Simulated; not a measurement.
# Run report: SbPd, band-structure calculation

The run: band-structure calculation of SbPd (P6₃/mmc, 4 atoms in the cell). Method and program: DFT r2SCAN, scalar-relativistic, plane waves, PAW, no spin polarisation.

The structure derives from an entry of the Crystallography Open Database. Figures and captions count atoms from 1; the log counts them from 0 in places.

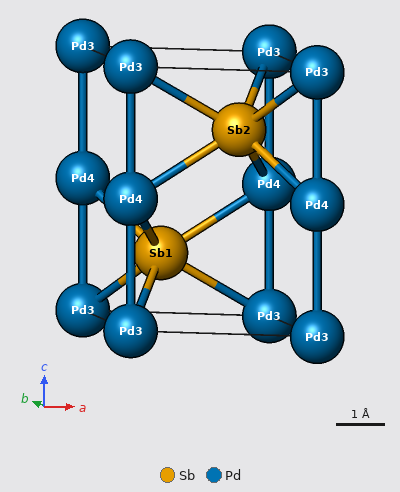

Fig. 1: The structure (ball-and-stick view of the cell of the calculation, seen slightly off an axis; atoms are numbered from 1 in the order of the input). An atom can appear more than once, as a periodic image.

Key numbers:

```csv
quantity,value
outcome,converged
space group (tolerance 0.01 Å),P6₃/mmc (194)
electrons treated,66
free energy,−26971.4727 eV
Fermi energy,14.824 eV
gap on the k-point mesh,none (metallic)
pressure,0.01 GPa
largest force (length of the vector),under 0.001 eV/Å
hardware,"1 thread of Oxide Virtual Turin-like (Zen 5), 32 GiB of memory available, shared host"
wall time,1.7 min
peak memory,1 GiB
```

The input:
```yaml
crystal:
  lattice:
    - [4.1097779131, 0.0, 0.0]
    - [-2.0548889566, 3.5591720767, 0.0]
    - [0.0, 0.0, 5.6375555708]
  atoms:
    - { symbol: Sb, position: [0.3333333333, 0.6666666667, 0.25] }
    - { symbol: Sb, position: [0.6666666667, 0.3333333333, 0.75] }
    - { symbol: Pd, position: [0.0, 0.0, 0.0] }
    - { symbol: Pd, position: [0.0, 0.0, 0.5] }
basis:
  ecutwfc: 500
kpoints:
  mp_grid: { grid: [12, 12, 8] }
  band_path:
    path:
      - [[0.0, 0.0, 0.0], [0.5, 0.0, 0.0], [0.33333333, 0.33333333, 0.0], [0.0, 0.0, 0.0], [0.0, 0.0, 0.5], [0.5, 0.0, 0.5], [0.33333333, 0.33333333, 0.5], [0.0, 0.0, 0.5]]
      - [[0.5, 0.0, 0.5], [0.5, 0.0, 0.0]]
      - [[0.33333333, 0.33333333, 0.5], [0.33333333, 0.33333333, 0.0]]
    npoints: 14
hamiltonian:
  xc: r2scan
scf:
  occupations: { method: gaussian, width: 0.1 }
  n_extra_bands: 10
output:
  forces: true
  stress: true
  eigenvalues: true
  populations: true
  dos: { projected: true, de: 0.02, nscf_kmesh: { grid: [18, 18, 12] } }
  bader: true
  write_density: true
  write_potential: true
  elf: true
  volumetric_format: npy
```

Run as:
```bash
dft run input.yaml --threads 1 --pin off --max-ram 2560MiB --backend cpu --events-out ev --progress --plain --runs-dir out
```

What the program printed:
```
scf.n_extra_bands = 10 over 33 filled bands (N_el = 66.0): the run solves 43 bands
Engine: dft, x86_64-unknown-linux-gnu
Pseudopotentials: kind: paw
Pseudopotential: Sb, paw, valence charge 15, recommended cutoff 500 eV (meta_gga), Sb.paw
Pseudopotential: Pd, paw, valence charge 18, recommended cutoff 500 eV (meta_gga), Pd.paw
Functional definition: r2SCAN
  parameter k0 = 0.174
  parameter k1 = 0.065
  parameter a1 = 4.9479
  exchange = r2scan_x(k0 = k0, k1 = k1, a1 = a1)
  correlation = r2scan_c
Crystal: 4 atoms, lattice volume = 82.463 Å³
Basis set: ecut = 500 eV, 2091 PW (Γ), exchange–correlation on 120×120×180 points (64 copies of the dense FFT grid, shifted against one another)
Bands: 43, of which v1, the nominal top of the filled ones, is band 33 counted from 1 (32 counted from 0)
Symmetry: 24 space group operations
Space group: P63/mmc (ITA 194), of the structure as read, at distance tolerance 4.4e-5 Å
k-points: 95 of 1152
Non-local potential: Sb, projectors of the file, l = 0: 2, l = 1: 2, l = 2: 2, l = 3: 2
Non-local potential: Pd, projectors of the file, l = 0: 2, l = 1: 2, l = 2: 2, l = 3: 1
PAW form: soft (Blöchl's): semilocal exchange-correlation on the pseudo side does not see the compensation charge
PAW frozen core: Sb, regenerated for the run's functional (the file was generated under x = pbe(κ = 0.804, μ = 0.2195149727645171), c = pbe(β = 0.06672455060314922))
PAW frozen core: Pd, regenerated for the run's functional (the file was generated under x = pbe(κ = 0.804, μ = 0.2195149727645171), c = pbe(β = 0.06672455060314922))
PAW one-centre angular grid: Sb, 590 points (default); XC on 160 Gauss nodes
PAW one-centre angular grid: Pd, 590 points (default); XC on 160 Gauss nodes
Initial density: superposition of atomic densities (neutral atoms: chi_scale 0, normalization atom), corrected by the library's trained network
Initial wavefunctions: pseudopotential atomic-orbital guess
Functional: x = r2scan, c = r2scan; τ floored in thin density (d = 2e-4 eV/Å³)
SCF iter   1: F=—  HF=-26971.443803 eV  |F-HF|=—  |Δ(HF+E_count)|=         —  Δρ=1.06e-2  dr2=7.34e-2  dr2_τ=2.41e-2  ethr=1.77e-3  ⟨swp⟩=6.8  Hψ=17321  notcnv=0  defer=157
preconditioner: auto → LDOS  [metal: Δε(μ)=0.044 eV  Ē_g=10.496 eV  σ=0.100 eV  W_gap=0.24  n_scr=22 (ndim 8)  ℏωp=22.4 eV  f_vac=0.014  D(μ)=1.55/eV (n_scr^D=8)  β→1.0]
SCF iter   2: F=—  HF=-26971.476394 eV  |F-HF|=—  |Δ(HF+E_count)|=   3.26e-2  Δρ=5.37e-3  dr2=2.25e-2  dr2_τ=3.33e-3  ethr=1.11e-4  ⟨swp⟩=2.0  Hψ=6622  notcnv=0  defer=396
SCF iter   3: F=—  HF=-26971.472965 eV  |F-HF|=—  |Δ(HF+E_count)|=   3.43e-3  Δρ=1.43e-3  dr2=1.68e-3  dr2_τ=1.96e-4  ethr=3.41e-5  ⟨swp⟩=2.4  Hψ=6468  notcnv=0  defer=396
SCF iter   4: F=—  HF=-26971.472671 eV  |F-HF|=—  |Δ(HF+E_count)|=   2.93e-4  Δρ=1.76e-4  dr2=2.00e-5  dr2_τ=2.15e-6  ethr=2.54e-6  ⟨swp⟩=2.0  Hψ=4745  notcnv=0  defer=396
SCF iter   5: F=—  HF=-26971.472676 eV  |F-HF|=—  |Δ(HF+E_count)|=   4.64e-6  Δρ=3.91e-5  dr2=1.03e-6  dr2_τ=5.62e-8  ethr=3.03e-8  ⟨swp⟩=2.2  Hψ=5468  notcnv=0  defer=396
SCF iter   6: F=-26971.472676 eV  HF=-26971.472676 eV  |F-HF|=2.31e-8  |Δ(HF+E_count)|=   8.65e-8  Δρ=5.73e-6  dr2=2.10e-8  dr2_τ=2.18e-9  ethr=1.52e-10  ⟨swp⟩=15.0  Hψ=32511  notcnv=0
SCF 1 converged in 6 iterations: F = -26971.472676 eV  dr2 = 2.10e-8
  greatest PAW one-centre occupation: 1.003 electrons in one spin orbital (limit 2), on the Pd atom at site 3 (counted from 0), in its partial waves of l = 0
NSCF: frozen V_eff on 129 k-points
NSCF: frozen V_eff on 259 k-points
SCF converged after 6 iterations
Free energy (F): -26971.472676 eV
Harris-Foulkes:  -26971.472676 eV  (|F-HF|=2.31e-8)
Internal energy: -26971.464806 eV  (E = F + TS)
E sigma→0 (E₀):  -26971.468741 eV
Entropy (-TS):   -0.007870 eV (-1.968 meV/atom)
Fermi energy:    14.823978 eV
--- Per-component energies (eV) ---
  E_band       = -733.471848
  E_kinetic    = 1445.943371
  E_local      = -7404.876183  (includes V_loc(G=0)·N_el)
  E_nonlocal   = 1163.111732
  E_hartree    = 3200.814665
  E_xc         = -576.394031
  E_vxc        = -673.273926  (∫ρ·V_xc dr)
  E_paw        = -16751.412496  (= ΣΔE_a)
  E_vpaw       = -1714.717768  (= ΣTr[D̂ρ^β])
  E_aug_tail   = 0.000216  (compensation charges beyond the density's cutoff)
  E_vtau       = 48.716712  (kinetic-family band-sum trace: ∫τ·v_τ [+ j·A + Jᵃ·Aᵃ] dr)
  E_ewald      = -8048.759980
  E_core_change = 0.107901  (= ΣΔE_core)
  E_smearing   = -0.007870  (= −TS)
  E_closure    = 0.000000  (closes the sum)
  Σ components = -26971.472676   (vs F -26971.472676, Δ=0.00e0)
--- Forces (eV/Å), atoms counted from 1 ---
  atom   1  Sb    -0.00000000     0.00000000     0.00000000
  atom   2  Sb     0.00000000    -0.00000000     0.00000000
  atom   3  Pd    -0.00000000     0.00000000     0.00000000
  atom   4  Pd     0.00000000     0.00000000    -0.00000000
  max |Σ_I F_I| component: 9.25e-18 eV/Å
--- Stress (GPa, compression-positive) ---
        0.008492      -0.000000       0.000000
       -0.000000       0.008492       0.000000
        0.000000       0.000000       0.009595
  P = ⅓ Tr σ = 0.0089 GPa (0.089 kbar)
--- Band table (eV; the first three rows and the last of 95) ---
  k-point 0: bands = ["-72.5004", "-72.4861", "-37.4832", "-37.4270", "-37.4270", "-37.4091", "-37.4091", "-37.3020", "-15.3258", "-15.3258", "-15.3042", "-15.3017", "-15.2987", "-15.2987", "-15.2940", "-15.2940", "-15.2924", "-15.2924", "2.3593", "5.8009", "8.5004", "9.4204", "9.4204", "9.9708", "10.8121", "10.8121", "11.3160", "11.3160", "12.3404", "12.3404", "14.5821", "15.3525", "15.3525", "17.4898", "17.9889", "17.9889", "18.3561", "20.7271", "21.1327", "21.1327", "23.8742", "23.8742", "24.2409"]
  k-point 1: bands = ["-72.4999", "-72.4867", "-37.4764", "-37.4264", "-37.4264", "-37.4098", "-37.4098", "-37.3090", "-15.3248", "-15.3248", "-15.3041", "-15.3018", "-15.2998", "-15.2998", "-15.2939", "-15.2939", "-15.2924", "-15.2924", "2.4344", "5.4785", "8.8738", "9.4765", "9.4765", "10.0429", "10.8519", "10.8519", "11.2278", "11.2278", "12.2206", "12.2206", "14.4357", "15.5448", "15.5448", "17.0743", "17.9442", "17.9442", "18.5397", "20.9845", "21.1376", "21.1376", "23.4926", "23.4926", "24.0311"]
  k-point 2: bands = ["-72.4983", "-72.4882", "-37.4569", "-37.4244", "-37.4244", "-37.4118", "-37.4118", "-37.3288", "-15.3219", "-15.3219", "-15.3038", "-15.3028", "-15.3028", "-15.3020", "-15.2937", "-15.2937", "-15.2925", "-15.2925", "2.6578", "4.8222", "9.6400", "9.6414", "9.6414", "10.2400", "10.9680", "10.9680", "10.9785", "10.9785", "11.9537", "11.9537", "14.1266", "16.0144", "16.0144", "16.1563", "17.7995", "17.7995", "19.0302", "21.1777", "21.1777", "21.4019", "22.7733", "22.7733", "23.6003"]
  k-point 94: bands = ["-72.4932", "-72.4932", "-37.4201", "-37.4201", "-37.4196", "-37.4196", "-37.3928", "-37.3928", "-15.3174", "-15.3174", "-15.3109", "-15.3109", "-15.2916", "-15.2916", "-15.2906", "-15.2906", "-15.2902", "-15.2902", "4.8415", "4.8415", "9.3188", "9.3188", "10.1910", "10.1910", "10.4824", "10.4824", "11.4900", "11.4900", "11.5515", "11.5515", "12.5457", "12.5457", "12.9353", "12.9353", "18.6743", "18.6743", "21.6342", "21.6342", "22.2158", "22.2158", "24.0271", "24.0271", "24.4124"]
--- Löwdin populations: 4 sites ---
  site symbol       q [e]
     0     Sb     15.4528
     1     Sb     15.4528
     2     Pd     17.3373
     3     Pd     17.3373
  spilling = 0.006362 (of n_electrons = 66.000000)
--- Bader charges: 4 sites ---
  site symbol  charge [e]  shift [e]
     0     Sb      0.4045     0.0001
     1     Sb      0.4045     0.0001
     2     Pd     -0.4045     0.0001
     3     Pd     -0.4045     0.0001
  estimated error of the sums over rays = 3.4e-4 e
```

File bader_charges.tsv:
```
# site	symbol	x_ang	y_ang	z_ang	partial_charge_e	electrons	volume_ang3	relative_density_drop	shared_charge_e	partial_wave_shift_e
# quadrature_error_electrons = 3.4e-4
0	Sb	0.0000	2.3728	1.4094	0.40449	50.59551	22.78	-	0.40449	0.00006
1	Sb	2.0549	1.1864	4.2282	0.40448	50.59552	22.78	-	0.40448	0.00006
2	Pd	0.0000	0.0000	0.0000	-0.40448	46.40448	18.45	-	-0.40448	0.00006
3	Pd	0.0000	0.0000	2.8188	-0.40448	46.40448	18.45	-	-0.40448	0.00006
```

File populations.tsv:
```
# site	symbol	l	j	q
# orbitals = lowdin
# n_electrons = 66.000000
# spilling = 0.006362
0	Sb	0_5S	-	1.841783
0	Sb	1_5P	-	3.611881
0	Sb	2_4D	-	9.999137
1	Sb	0_5S	-	1.841783
1	Sb	1_5P	-	3.611881
1	Sb	2_4D	-	9.999137
2	Pd	0_4S	-	1.996752
2	Pd	1_4P	-	5.994890
2	Pd	2_4D	-	9.345609
3	Pd	0_4S	-	1.996752
3	Pd	1_4P	-	5.994890
3	Pd	2_4D	-	9.345609
```

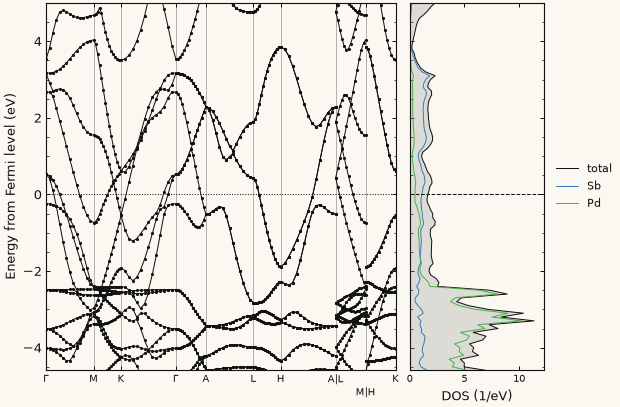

Fig. 2: Band structure along Γ–M–K–Γ–A–L–H–A|L–M|H–K and density of states (projected on Löwdin-orthogonalised atomic shells), with energies from the Fermi level. Bands cross the Fermi level: a metal at this level of theory.

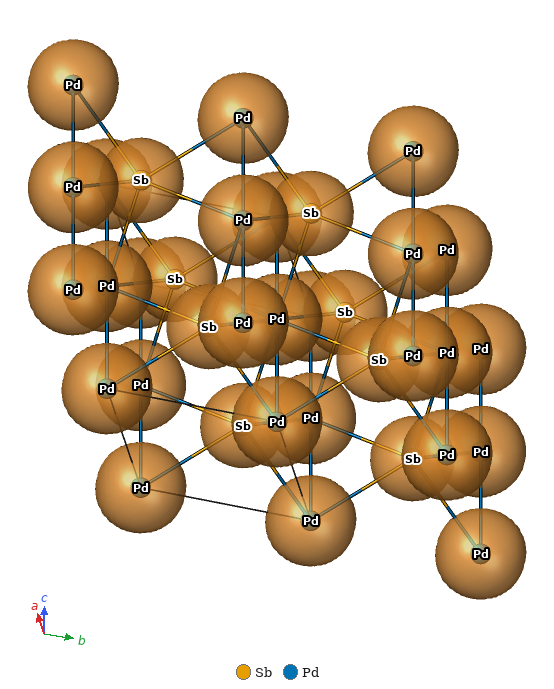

Fig. 3: Isosurface of the valence electron density at 0.6 e/Å³ (orange), seen at an oblique angle. Sticks mark near contacts. The outline is the cell set on symmetry axes. At this value the density breaks into separate islands; it holds about 80 % of the electrons treated as valence (semicore included). It is pinched off along the Sb–Pd (2.76 Å) and Pd–Pd (2.82 Å) contacts. On the grid the lowest density along these lines, outside the cores, is 0.35 e/Å³ (Sb–Pd, 2.76 Å) and 0.27 e/Å³ (Pd–Pd, 2.82 Å). The fields are those of the smooth PAW valence density.

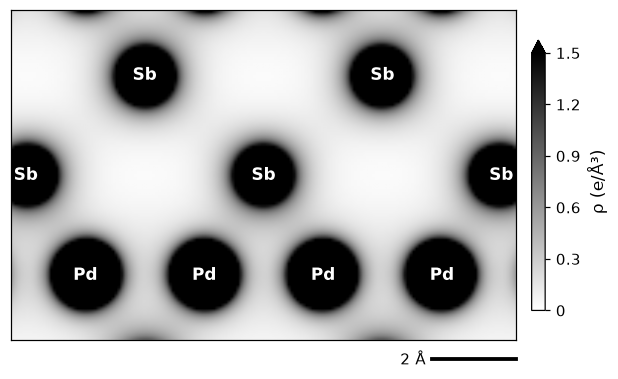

Fig. 4: Valence charge density (pseudo) on the (110) plane of the conventional cell. Sb–Pd (2.76 Å): ρ at the midpoint is about 0.35 e/Å³. Pd–Pd (2.82 Å): ρ at the midpoint is about 0.27 e/Å³. Away from the nuclei the density in this plane falls to 0.03 e/Å³ at its lowest.

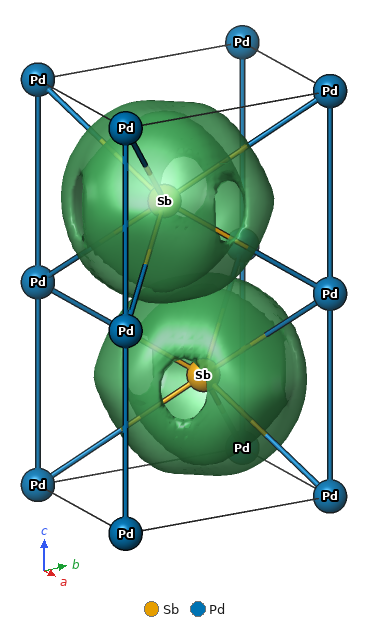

Fig. 5: Isosurface of the electron localisation function at 0.4 (green), seen slightly off an axis. Core shells and regions of very low density are left out. Sticks mark near contacts. The outline is the cell set on symmetry axes. Along the contacts the grid gives the following. Sb–Pd (2.76 Å): the ELF is about 0.40 at the midpoint, which marks nearly free electrons, as in a simple metal. Pd–Pd (2.82 Å): the ELF is about 0.20 at the midpoint (no localised pair between them).
